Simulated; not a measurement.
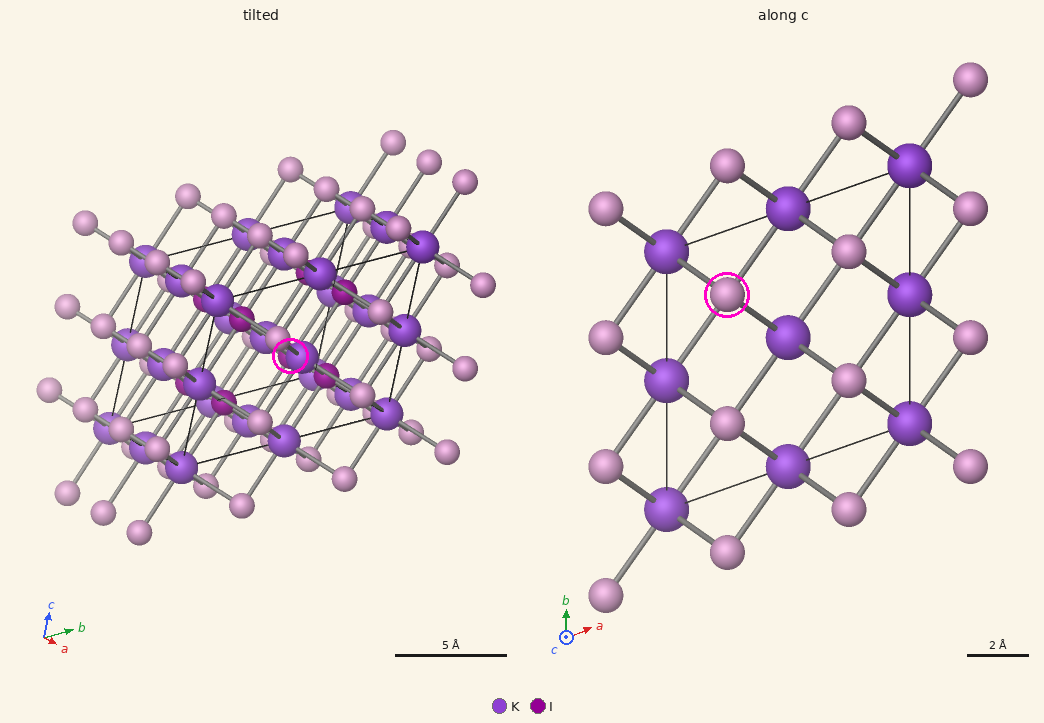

Shown here is a ball-and-stick view of the crystal, taken slightly off an axis and along the c axis. The edges of the unit cell are marked. The first bonded neighbours in the surrounding cells are also shown, in fainter colours.

The composition is KI.

Give the coordination environment of K.

Six I in an octahedral arrangement at about 3.5 Å.

Is the bonded network molecular, chain-like, layered or three-dimensional?

The bonds build a three-dimensional framework.

The initial geometry was a structure listed in the Materials Project. A relaxation with DFT, PBEsol, plane waves, PAW gave the geometry drawn.

The PBEsol relaxation behind this (16 atoms in its input) took 34 s (wall time) on one NVIDIA H100 GPU, with 2 threads of AMD EPYC 7R13 (Zen 3). The host was shared, and the program was a development build.
